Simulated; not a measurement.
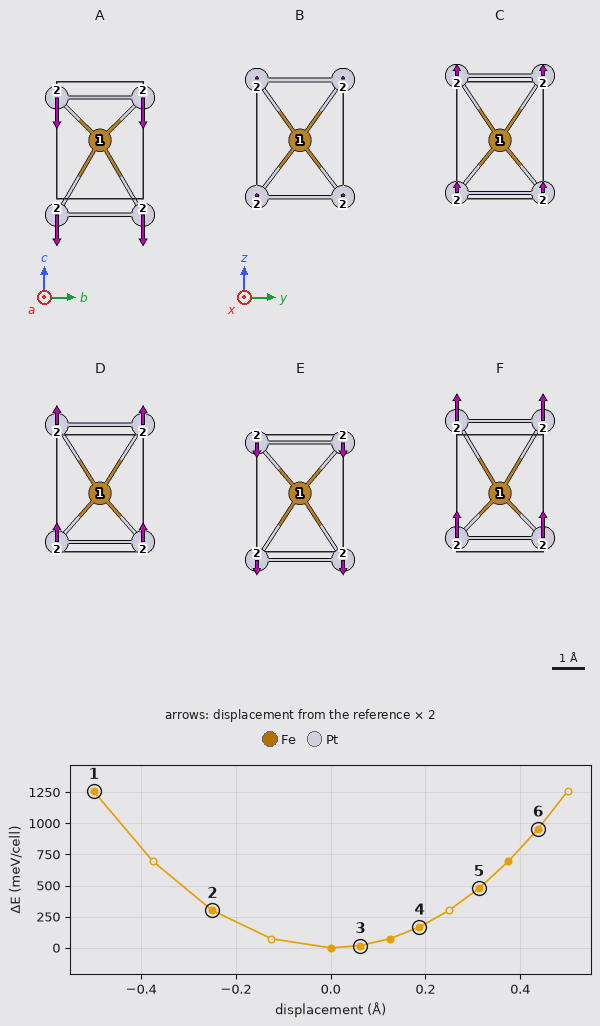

A scan of solid FePt (P4/mmm): the whole Pt sublattice is shifted rigidly, along Cartesian [0 0 1], all else fixed. The frames are shuffled; the numbered points of the plot belong to them. Hollow markers are points alike by symmetry, not computed again. Style: ball-and-stick. Shown: the cell of the calculation, along the a axis. Purple arrows: displacements from the reference.

All numbers below come from DFT PBE, scalar-relativistic, plane waves, PAW. (plane-wave cutoff 420 eV; k-point mesh 18 × 18 × 14; occupations gaussian; smearing width 0.15 eV; collinear spin). Energies (free energies at the smearing named) are counted from the cell as listed in its source, which wasn't relaxed.

Which frame belongs to which numbered point?

Point 1 is frame A (the displacement −0.50 Å, 1257 meV/cell); 2 is frame E (the displacement −0.25 Å, 301 meV/cell); 3 is frame B (the displacement 0.0625 Å, 18 meV/cell); 4 is frame C (the displacement 0.1875 Å, 167 meV/cell); 5 is frame D (the displacement 0.3125 Å, 477 meV/cell); 6 is frame F (the displacement 0.4375 Å, 954 meV/cell). Of the computed points the lowest is at the displacement 0.00 Å, 0 meV/cell. A fit over the points gives a curvature at zero of about 9.4 eV/Å² per cell. The well is symmetric. At the highest point the shortest interatomic distance is 2.35 Å, against 2.67 Å in the reference. The distortion takes the space group from P4/mmm to P4mm.

Time and hardware: 9 of the runs behind this (PBE single point; inputs of 2 atoms) needed 52 to 95 s of wall time each (median 73 s), on one thread of virtual AMD Turin (Zen 5). Launch command: `dft run input.yaml --threads 1 --pin off --max-ram 2560MiB --backend cpu --events-out ev --progress --plain --runs-dir out`. The hosts were shared, and the program was a development build.
